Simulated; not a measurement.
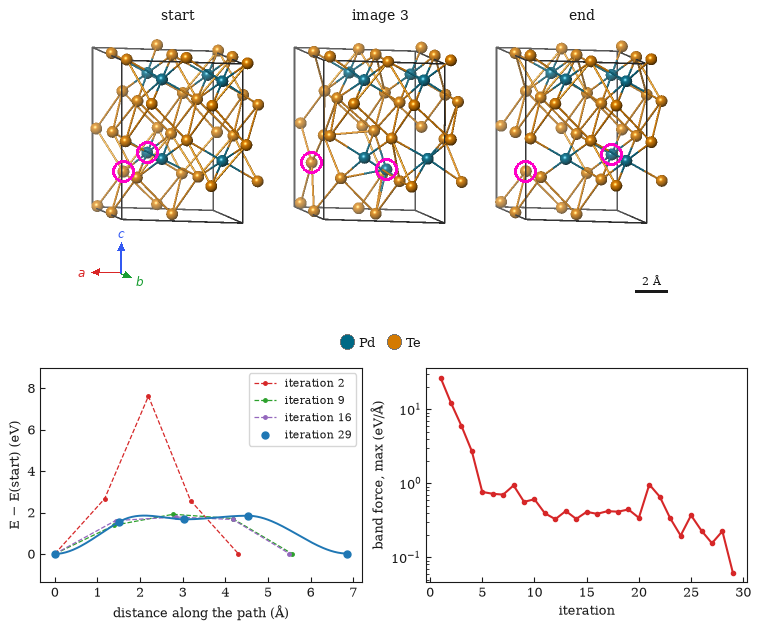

NEB run on a defect cell of composition Te16Pd7 with a Pd vacancy (23 atoms in the cell). Images are numbered from 0 (start) to 4 (end). The plot follows the band through its iterations. The picture is a ball-and-stick view of the reduced simulation cell (origin moved), seen from a free direction. The atoms that move most are ringed. Lengths and directions refer to the drawn axes. Bonds to atoms that aren't drawn are left out.

Computed with an electronic-structure code, DFT, PAW plane waves, PBE. Run with plane-wave cutoff 420 eV; k-point mesh 2 × 2 × 2; Fermi-Dirac smearing 0.1 eV; 3 movable images; climbing image; force threshold 0.1 eV/Å; iteration limit 40.

**How did the profile develop, and is the result final?**

The run is converged, with reservations. The band converged in 29 iterations. The largest component of the band force went from 27 to 0.062 eV/Å. The climbing image converged on the top of the path. Its curvatures weren't checked. The force threshold of 0.1 eV/Å is loose, so the barrier is approximate. The first iteration put the highest image at 17.19 eV. Forward barrier 1.84 eV, backward barrier 1.83 eV, with image 3 at the top; the reaction energy is +0.02 eV.

Limits of the set-up: the k-point mesh may be coarse for a cell with partly filled bands; the periodic images lie only 8.1 Å apart, so the values are limited by the cell's size.

Cost: 29 min on 4 threads of Intel(R) Xeon(R) Platinum 8488C (Sapphire Rapids) (shared host), peak memory 4.7 GiB.
